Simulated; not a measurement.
Geometry relaxation, with input and output: NaB18P18 (charge +1) (part 1 of 3)

- system: NaB18P18 (defect cell, 37 atoms in the cell, total charge +1)
- method: DFT PBE, scalar-relativistic, plane waves, PAW, no spin polarisation

The structure derives from a Materials Project entry. It belongs to a series of runs on one base structure; here: Na interstitial, charge +1, atoms relaxed at the host's cell. Figures and captions count atoms from 1; the log counts them from 0 in places.

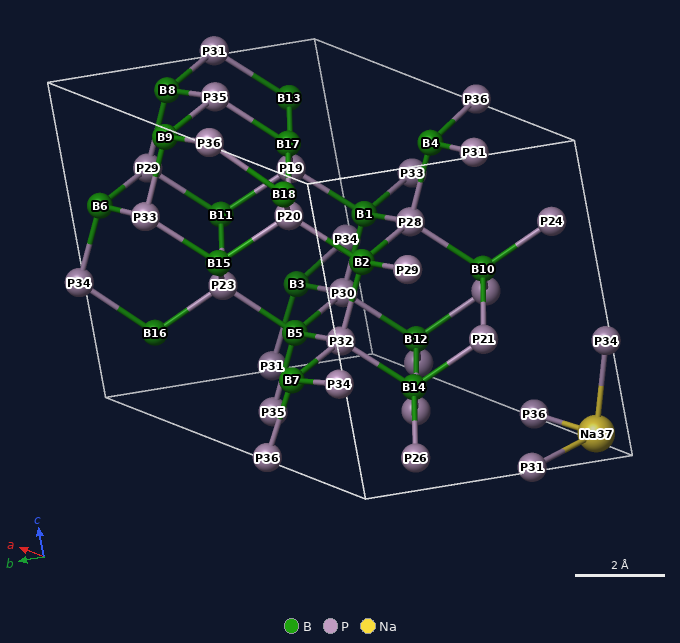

**Figure 1.** The starting structure (ball-and-stick view of the cell of the calculation, seen at an oblique angle; atoms are numbered from 1 in the order of the input).

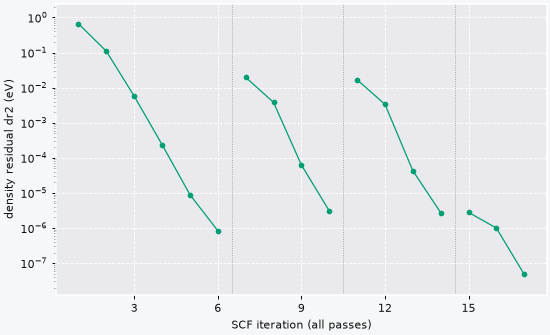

**Figure 2.** Convergence of the self-consistent field: density residual dr2 against the SCF iteration. The dotted lines part the SCF passes of the relaxation: geometry steps, rejected trials and re-solves on a re-selected basis. The passes take 6, 4, 4 and 3 iterations.

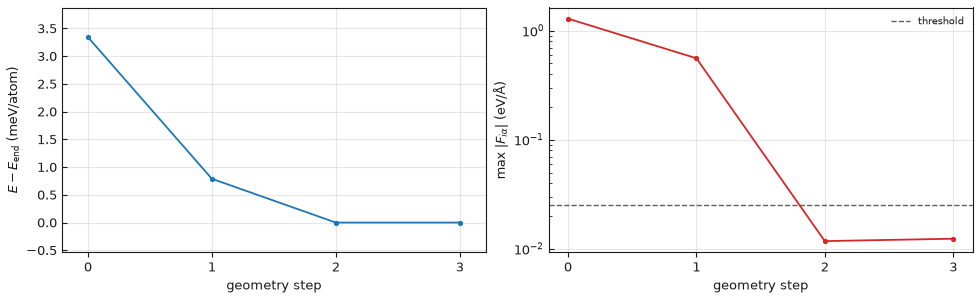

**Figure 3.** Progress of the relaxation, step by step (the first geometry is step 0 here and step 1 in the log).

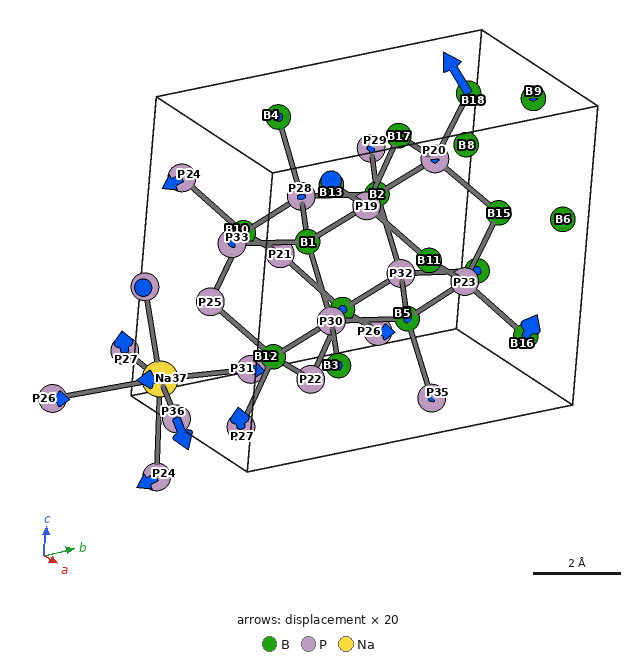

**Figure 4.** The starting structure with the displacements as blue arrows, magnified 20 times (ball-and-stick view of the cell of the calculation, seen slightly off an axis). The atom that moves furthest is B18 (0.058 Å). Largest moves by element: B 0.058 Å, P 0.043 Å, Na 0.029 Å. The lattice vectors keep their values. Among the contacts that change: B18–P26 2.097 → 2.024 Å, P26–Na37 2.533 → 2.488 Å, B13–P24 1.980 → 2.024 Å, P31–Na37 2.221 → 2.259 Å. Among the angles that change: P26–B18–P36 106.8° → 109.4°, P20–B18–P24 113.0° → 110.4°, B7–P36–B18 109.6° → 107.3°. The energy falls by 3.3 meV per atom in 3 geometry steps. The largest force component goes from 1.3 to 0.012 eV/Å. (Atoms are counted from 1 in the order of the input.)

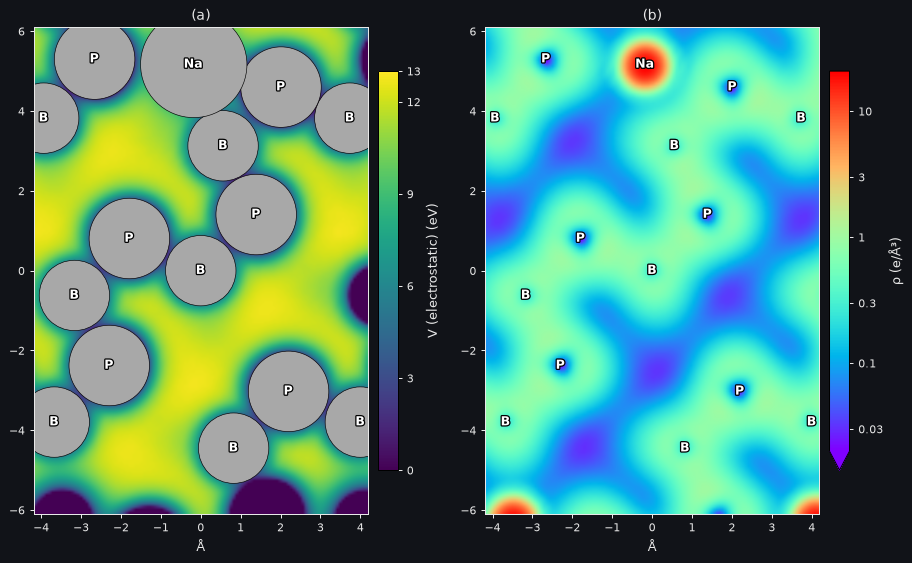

**Figure 5.** (a) electrostatic potential (local pseudopotential plus Hartree) felt by an electron; (b) valence charge density (pseudo) on the (101̄) plane of the calculation cell. Grey discs, where drawn, cover atomic cores. The section cuts through B, P and Na sites. B–P (1.89 Å): ρ is about 0.99 e/Å³ halfway. Na–P (2.26 Å): the density is about 0.3 e/Å³ at the midpoint. B–P (1.96 Å): ρ at the midpoint is about 0.9 e/Å³. B–P (2.07 Å): ρ at the midpoint is about 0.78 e/Å³. Na–P (2.49 Å): ρ at the midpoint is about 0.28 e/Å³. Away from the nuclei the density in this plane falls to 0.03 e/Å³ at its lowest. Outside the cores the potential energy rises away from the atoms and is highest about 1.9 Å from the nearest atoms; outside the discs it spans about 12 eV, and its zero is arbitrary. The plotted fields are those of the smooth pseudo-waves, so they aren't physical inside the PAW spheres.

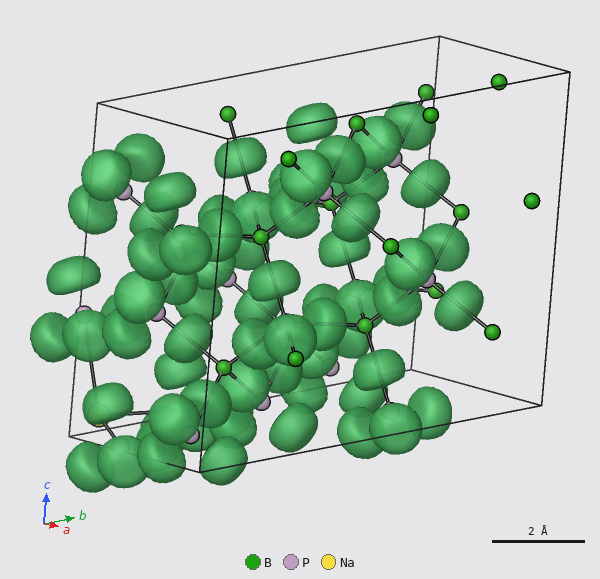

**Figure 6.** Isosurface of the electron localisation function at 0.8 (green), seen slightly off an axis. Only the valence region is drawn (cores and ρ < 0.01 e/Å³ removed). Sticks mark near contacts. The outline is the calculation cell. Along the contacts the grid gives the following. B–P (1.89 Å): the ELF peaks at about 0.95 between the atoms, which marks localised, shared-pair bonding. Na–P (2.26 Å): the ELF is about 0.25 at the midpoint (two separate closed shells).

These pictures come from the run below.

## The input
```yaml
crystal:
  lattice:
    - [4.7996152818, -2.7710591749, 5.3056159552]
    - [-1.0e-10, 5.5421183499, 5.3056159552]
    - [-4.7996152817, -2.771059175, 5.3056159552]
  atoms:
    - { symbol: B, position: [0.6105232364, 0.2776046309, 0.6085518834] }
    - { symbol: B, position: [0.2784830786, 0.6093788294, 0.608817912] }
    - { symbol: B, position: [0.9429386055, 0.2791646971, 0.2785324404] }
    - { symbol: B, position: [0.2800436508, 0.2793589446, 0.9412332943] }
    - { symbol: B, position: [0.6102572116, 0.6096446371, 0.2767781638] }
    - { symbol: B, position: [0.9429487187, 0.9423741351, 0.6191710133] }
    - { symbol: B, position: [0.2802369671, 0.9420602431, 0.2783385408] }
    - { symbol: B, position: [0.9432523638, 0.6199977553, 0.9412439073] }
    - { symbol: B, position: [0.6208764325, 0.942070391, 0.9415473874] }
    - { symbol: B, position: [0.223096357, 0.2225396526, 0.5520930624] }
    - { symbol: B, position: [0.8891152939, 0.5555658704, 0.5547756161] }
    - { symbol: B, position: [0.5537982153, 0.2222180712, 0.2217128843] }
    - { symbol: B, position: [0.8878959274, 0.2304460411, 0.8808625238] }
    - { symbol: B, position: [0.2234176619, 0.5529199182, 0.2213914257] }
    - { symbol: B, position: [0.5564810934, 0.8882367011, 0.5547389227] }
    - { symbol: B, position: [0.8817149463, 0.8809045105, 0.2272147883] }
    - { symbol: B, position: [0.5564443538, 0.5556024396, 0.8874101126] }
    - { symbol: B, position: [0.2381858117, 0.8845407116, 0.8743968051] }
    - { symbol: P, position: [0.7333745941, 0.4054395287, 0.7311838955] }
    - { symbol: P, position: [0.406317911, 0.7320112315, 0.7316689687] }
    - { symbol: P, position: [0.0691850438, 0.4027254865, 0.4021276063] }
    - { symbol: P, position: [0.4036036676, 0.4029543866, 0.0674802843] }
    - { symbol: P, position: [0.732889487, 0.7324956419, 0.4046128526] }
    - { symbol: P, position: [0.0716203516, 0.0740124203, 0.7303077604] }
    - { symbol: P, position: [0.4038327543, 0.0683068194, 0.4018987471] }
    - { symbol: P, position: [0.0705217808, 0.7281047075, 0.0700250685] }
    - { symbol: P, position: [0.7352602298, 0.0701013595, 0.0672911117] }
    - { symbol: P, position: [0.3471270264, 0.3466011987, 0.6780448687] }
    - { symbol: P, position: [0.0149594211, 0.6798972866, 0.6793416219] }
    - { symbol: P, position: [0.6797504735, 0.3462483911, 0.345774649] }
    - { symbol: P, position: [0.0101785962, 0.3636994773, 0.0094049031] }
    - { symbol: P, position: [0.3474795084, 0.6788718832, 0.3454220242] }
    - { symbol: P, position: [0.681046968, 0.0140810431, 0.6790703869] }
    - { symbol: P, position: [0.0078352482, 0.0116568753, 0.3638126346] }
    - { symbol: P, position: [0.680775777, 0.6801684313, 0.0132545998] }
    - { symbol: P, position: [0.3666023286, 0.0076080992, 0.0145257234] }
    - { symbol: Na, position: [0.0621060597, 0.0623122766, 0.0581010893] }
  host:
    lattice:
      - [3.1997435212, 0.0, 0.0]
      - [-1.5998717606, 2.7710591749, 0.0]
      - [0.0, 0.0, 5.3056159552]
    atoms:
      - { symbol: B, position: [0.6666666667, 0.3333333333, 0.5003791147] }
      - { symbol: B, position: [0.3333333333, 0.6666666667, 0.0003791147] }
      - { symbol: P, position: [0.6666666667, 0.3333333333, 0.8746208853] }
      - { symbol: P, position: [0.3333333333, 0.6666666667, 0.3746208853] }
total_charge: 1
basis:
  ecutwfc: 420
  xc_grid: 2
kpoints:
  mp_grid: { grid: [2, 2, 2], shift: [0.5, 0.5, 0.5] }
hamiltonian:
  xc: pbe
scf:
  occupations: { method: gaussian, width: 0.01 }
output:
  forces: true
  stress: false
  eigenvalues: true
  charged_corrections:
    defect_position: [0.05555556, 0.05555556, 0.05555556]
    epsilon: [[9.0331, 0.0, 0.0], [0.0, 9.0331, 0.0], [0.0, 0.0, 9.5572]]
  write_density: true
  write_potential: true
  elf: true
  volumetric_format: npy
relax:
  adjacent_minimum: "off"
  f_tol: 0.025
  max_steps: 45
```

Launch command:
```bash
dft run input.yaml --threads 4 --pin off --max-ram 10240MiB --backend cpu --events-out ev --progress --plain --runs-dir out
```

## The program's output
```
Engine: dft, aarch64-unknown-linux-gnu
Pseudopotentials: kind: paw
Pseudopotential: B, paw, valence charge 3, recommended cutoff 420 eV (normal), B.paw
Pseudopotential: P, paw, valence charge 5, recommended cutoff 420 eV (normal), P.paw
Pseudopotential: Na, paw, valence charge 9, recommended cutoff 420 eV (normal), Na.paw
Functional definition: PBE
  parameter kappa = 0.804
  parameter beta = 0.06672455060314922
  exchange = pbe_x(kappa = kappa, mu = beta*pi^2/3)
  correlation = pbe_c(beta = beta)
Crystal: 37 atoms, lattice volume = 423.389 Å³
Basis set: ecut = 420 eV, 8219 PW (Γ), exchange–correlation on 108×108×108 points (8 copies of the dense FFT grid, shifted against one another)
Bands: 113, of which v1, the nominal top of the filled ones, is band 76 counted from 1 (75 counted from 0)
Symmetry: 1 space group operations
Space group: P1 (ITA 1), of the structure as read, at distance tolerance 7.5e-5 Å
k-points: 4 of 8 (time reversal used)
Non-local potential: B, projectors of the file, l = 0: 2, l = 1: 2, l = 2: 1
Non-local potential: P, projectors of the file, l = 0: 2, l = 1: 2, l = 2: 2
Non-local potential: Na, projectors of the file, l = 0: 3, l = 1: 2, l = 2: 1
PAW form: soft (Blöchl's): semilocal exchange-correlation on the pseudo side does not see the compensation charge
PAW one-centre angular grid: B, 110 points (default); XC on 64 Gauss nodes
PAW one-centre angular grid: P, 110 points (default); XC on 64 Gauss nodes
PAW one-centre angular grid: Na, 110 points (default); XC on 64 Gauss nodes
Initial density: superposition of atomic densities (neutral atoms scaled as one to the charged cell's electrons: chi_scale 0, normalization atom), corrected by the library's trained network
Initial wavefunctions: pseudopotential atomic-orbital guess
Functional: x = pbe(κ = 0.804, μ = 0.2195149727645171), c = pbe(β = 0.06672455060314922)
SCF iter   1: F=—  HF=-17915.705774 eV  |F-HF|=—  |Δ(HF+E_count)|=         —  Δρ=6.38e-3  dr2=6.61e-1  ethr=1.77e-3  ⟨swp⟩=7.2  Hψ=2303  notcnv=0  defer=30
preconditioner: auto → Resta (q_TF=auto, 2.300 Å⁻¹)  ε∞=5.1  [insulator: Δε(μ)=1.845 eV  Ē_g=10.664 eV  σ=0.010 eV  W_gap=1.00  n_scr=92 (ndim 8)  ℏωp=21.7 eV  f_vac=0.000  D(μ)=0.00/eV (n_scr^D=0)  ε∞_Penn≈5.1]
SCF iter   2: F=—  HF=-17915.557504 eV  |F-HF|=—  |Δ(HF+E_count)|=   1.48e-1  Δρ=2.49e-3  dr2=1.09e-1  ethr=4.35e-4  ⟨swp⟩=2.0  Hψ=846  notcnv=0  defer=121
SCF iter   3: F=—  HF=-17915.525591 eV  |F-HF|=—  |Δ(HF+E_count)|=   3.19e-2  Δρ=8.82e-4  dr2=5.73e-3  ethr=7.19e-5  ⟨swp⟩=3.0  Hψ=623  notcnv=0  defer=122
SCF iter   4: F=—  HF=-17915.523287 eV  |F-HF|=—  |Δ(HF+E_count)|=   2.30e-3  Δρ=2.78e-4  dr2=2.38e-4  ethr=3.77e-6  ⟨swp⟩=2.0  Hψ=782  notcnv=0  defer=122
iter 5 did not close the SCF: its close was put off for the readings that it lacked (scf_convergence_deferred on its scf_iter line)
SCF iter   5: F=-17915.523279 eV  HF=-17915.523273 eV  |F-HF|=5.96e-6  |Δ(HF+E_count)|=   1.44e-5  Δρ=4.75e-5  dr2=8.93e-6  ethr=1.57e-7  ⟨swp⟩=3.0  Hψ=634  notcnv=0  defer=122
SCF iter   6: F=-17915.523281 eV  HF=-17915.523281 eV  |F-HF|=7.30e-7  |Δ(HF+E_count)|=   7.62e-6  Δρ=1.51e-5  dr2=8.38e-7  ethr=5.88e-9  ⟨swp⟩=17.8  Hψ=4277  notcnv=0
SCF 1 converged in 6 iterations: F = -17915.523281 eV  dr2 = 8.38e-7
  greatest PAW one-centre occupation: 1.001 electrons in one spin orbital (limit 2), on the Na atom at site 36 (counted from 0), in its partial waves of l = 1
relax step   1: F+E_penalty+E_count = -17915.52328125 eV  Δ(F+E_penalty+E_count) = +0.000e0 eV  max|allowed force component| = 1.289e0 eV/Å  Δτ_max = 0.0000 Å  (6 SCF iters, dr2 threshold 1.56e-5 eV, accepted)
Initial density: handed on by an earlier stage of this run
Initial wavefunctions: those handed on with the density
iter 1 solved again at ethr=1.27e-5 eV; its pass at ethr=3.10e-3 eV (dr2=1.93e-2 eV) is discarded
```

The PBE relaxation behind this (37 atoms in its input) took 41 s of wall time on 4 threads of Arm Neoverse V1, with a peak memory of 1.1 GiB. The machine was shared, and the program was a development build.
